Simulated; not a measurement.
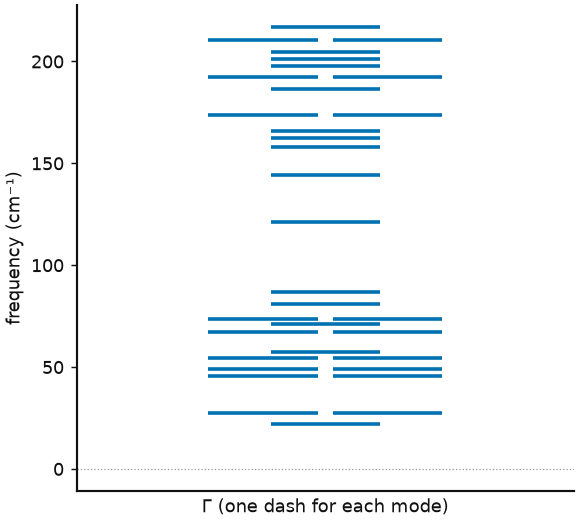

The plot gives the computed zone-centre optical phonon frequencies (the three acoustic modes are left out).

How it was computed, with an electronic-structure code: harmonic phonon frequencies at the zone centre with atoms at rest in the given cell, without the long-range term of polar modes, the three translations left out, imaginary frequencies are negative; plane waves with PAW datasets, Γ-centred k mesh. Level: PBE, no spin polarisation.

For which of these solids was it computed?
A. AlPt, P2_13 (No. 198), 14.9 Å³/atom
B. Ti₂WC₃, P-3m1 (No. 164), 10.2 Å³/atom
C. ZnBr₂, P2_1 (No. 4), 33.5 Å³/atom

C, ZnBr₂: modes from 22.0 to 216.8 cm⁻¹. The others give: AlPt, modes from 90.4 to 326.1 cm⁻¹; Ti₂WC₃, modes from 111.5 to 665.5 cm⁻¹.

For AlPt, limits of the calculation: metal sensitive to the k mesh.

For Ti₂WC₃, limits of the calculation: metal sensitive to the k mesh.

Cost: 3 timed runs behind this (PBE phonon) took 8.4 to 13 min of wall time each, on 1 to 4 threads of various Arm Neoverse and Intel Xeon processors. The hosts were shared, so the times are rough. The program was a development build.
